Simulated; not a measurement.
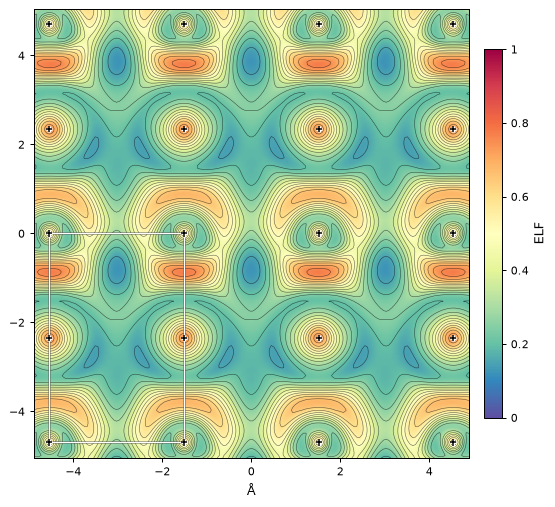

The electron localisation function on a plane through atoms (crosses mark nuclei in the plane).

Method: DFT PBE, scalar-relativistic, plane waves, PAW.

Candidates:
A. SiNi, a = 3.03 Å, b = 3.27 Å, c = 4.70 Å, α = 90.00°, β = 90.00°, γ = 90.00°. Space group Pmmn; computed without spin polarisation.
B. SiO$_{2}$, a = 4.87 Å, b = 4.87 Å, c = 7.86 Å, α = 90.00°, β = 90.00°, γ = 90.00°. Space group I-42d.
C. Mo$_{2}$N, a = 4.25 Å, b = 4.25 Å, c = 8.03 Å, α = 90.00°, β = 90.00°, γ = 90.00°. Space group I4₁/amd; computed without spin polarisation.

### Which system is this?

Candidate A: SiNi on the (010) plane of the conventional cell, which holds Si and Ni. Si–Ni (2.34 Å): the ELF peaks at about 0.70 in the valence shell of Si, 0.9 Å from its nucleus, and is about 0.45 at the midpoint.

Time and hardware: 3 timed runs behind this (inputs of 4 to 6 atoms) took 13 s to 4.3 min of wall time each, on one thread of Arm Neoverse V1 or Arm Neoverse V2. The hosts were shared with other jobs. The program was a development build.
